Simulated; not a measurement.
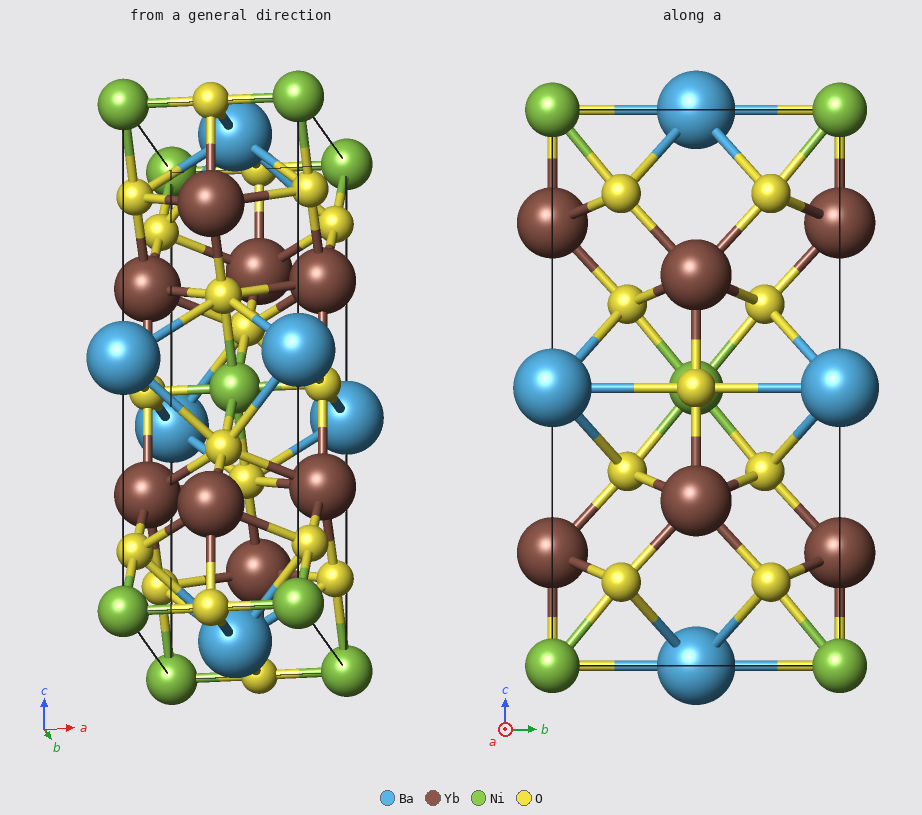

Ball-and-stick representation of a periodic structure, projected from a general direction and along the a axis. The conventional unit cell is outlined; an atom on or near a face, edge or corner is repeated at each equivalent position.

Contacts drawn as bonds: Ba–O up to 3.65 Å, Ni–O up to 2.47 Å, O–Yb up to 2.77 Å (cut-off distances).

Q: What composition does the cell have?

A: BaYb$_{2}$NiO$_{5}$. The cell holds 2 Ba, 4 Yb, 2 Ni, 10 O, counting shared atoms by their share.

Q: Which of the Bravais lattices applies?

A: Body-centred orthorhombic.

Q: Which space group does it belong to?

A: Immm (No. 71), with Ba on 2c, Yb on 4j, Ni on 2a, O on 8l and O on 2b.

Q: What is the coordination of Ni?

A: Six O in a distorted octahedral arrangement.

Q: How far does the bonding extend?

A: The bonds build a three-dimensional framework.

Shown is a structure as deposited in the Crystallography Open Database, scaled to 99.8 % of the listed volume, as it stood before any relaxation. It went into a calculation with the program.

At this level of theory the cell isn't at rest (compressed, at 4 GPa and force components up to 1.0 eV/Å), so its distances can differ from those at equilibrium, the more so the softer the solid.

Timing: the run behind this (9 atoms in its input) took 35 s of wall time on one thread (processor not recorded). The program was a development build.
